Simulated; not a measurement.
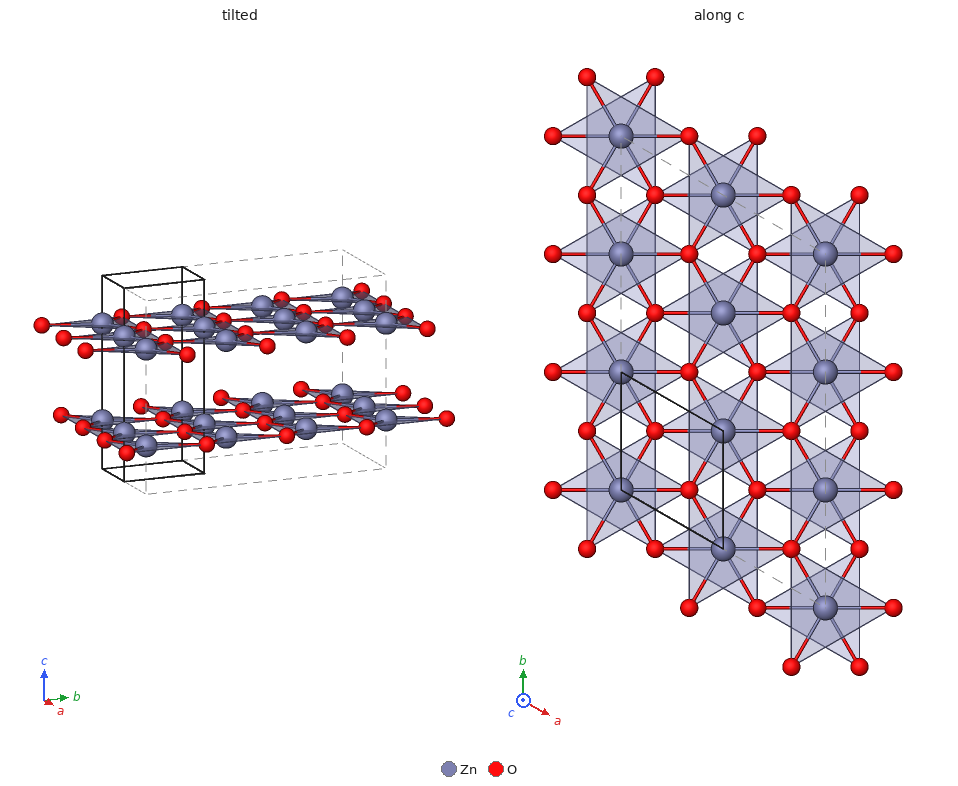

This polyhedral model is shown slightly off an axis and along the c axis. A block of 2×3×1 cells is shown, with one conventional unit cell in solid outline. A few atoms beyond the faces are included.

Description:

The solid is ZnO. The symmetry is that of P6_3/mmc (No. 194), on a primitive hexagonal lattice. The cell has 4 atoms, namely 2 Zn, 2 O. The polyhedra are ZnO3 triangles; they share corners. The neighbours of Zn are three O in a trigonal planar arrangement. Each O atom is coordinated by three Zn in a trigonal planar arrangement. The contacts within bonding distance build ZnO layers parallel to (001).

Source of the structure: a structure listed in the Materials Project. The cell was then strained or its atoms displaced on purpose. It was the input of a calculation with the program.

The PBE+D3(BJ) single point behind this (4 atoms in its input) took 1.6 s (wall time) on one thread of AMD EPYC 9R45 (Zen 5), with a peak memory of 0.41 GiB. The host was shared, and the program was a development build.
